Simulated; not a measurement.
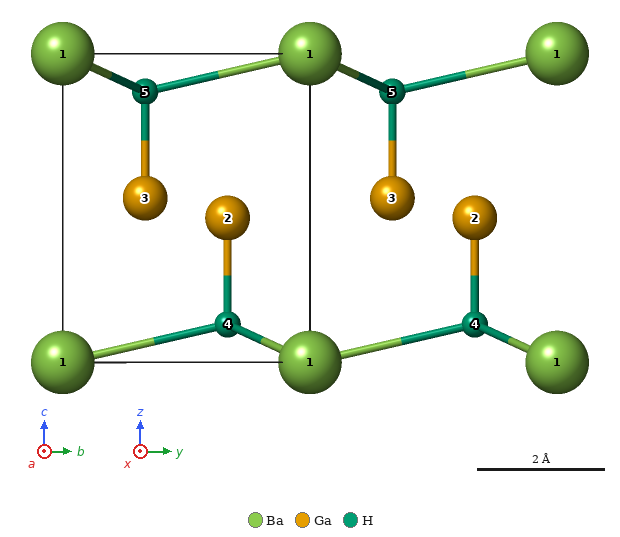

Energy scan for solid BaGa2H2 (P-3m1), in which the ratio of the cell's length along z to its lengths across, counted as 1 for the reference, is changed at fixed volume (a c/a path), with the atoms kept at their fractional coordinates. x, y and z are the Cartesian axes of the input. The picture shows the reference cell. Style: ball-and-stick. Shown: the cell of the calculation, repeated 1 × 2 × 1 with one cell outlined, along the a axis.

Computed with DFT PBEsol, scalar-relativistic, plane waves, PAW. (plane-wave cutoff 420 eV; k-point mesh 12 × 12 × 12; occupations gaussian; smearing width 0.15 eV; no spin polarisation). Energies (free energies at the smearing named) are counted from the cell as listed in its source, which wasn't relaxed.

```
CELL_PARAMETERS angstrom
4.52860 0.00000 0.00000
-2.26430 3.92188 0.00000
0.00000 0.00000 4.89910
ATOMIC_POSITIONS crystal
Ba 0.00000 0.00000 0.00000
Ga 0.33333 0.66667 0.46800
Ga 0.66667 0.33333 0.53200
H 0.33333 0.66667 0.12320
H 0.66667 0.33333 0.87680
```

**Give the energy at each point (the relative ratio: 0.80, 0.85, 0.92, 0.96, 1.00, 1.05, 1.10, 1.20, 1.30).**

| axial ratio over its reference value | ΔE (meV/atom) |
| --- | --- |
| 0.80 | 217.5 |
| 0.85 | 113.2 |
| 0.92 | 29.4 |
| 0.96 | 7.3 |
| 1.00 | 0.0 |
| 1.05 | 8.1 |
| 1.10 | 31.3 |
| 1.20 | 107.8 |
| 1.30 | 207.5 |

The lowest computed point lies at the relative ratio 1.00 (0.0 meV/atom). The unrelaxed reference is under a pressure of −1.8 GPa. The distortion keeps the space group P-3m1. At the relative ratio 1.30 the cell of the drawing goes a 4.529 → 4.149 Å, b 4.529 → 4.149 Å, c 4.899 → 5.836 Å.

As a plot:

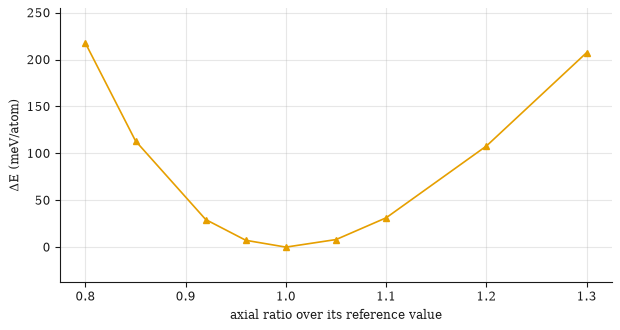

Run times: 9 of the runs behind this (PBEsol single point; inputs of 5 atoms) needed 23 to 36 s of wall time each (median 27 s), on one thread of Arm Neoverse V1. Launch command: `dft run input.yaml --threads 1 --pin off --max-ram 2560MiB --backend cpu --events-out ev --progress --plain --runs-dir out`. The hosts were shared with other jobs. The program was a development build.
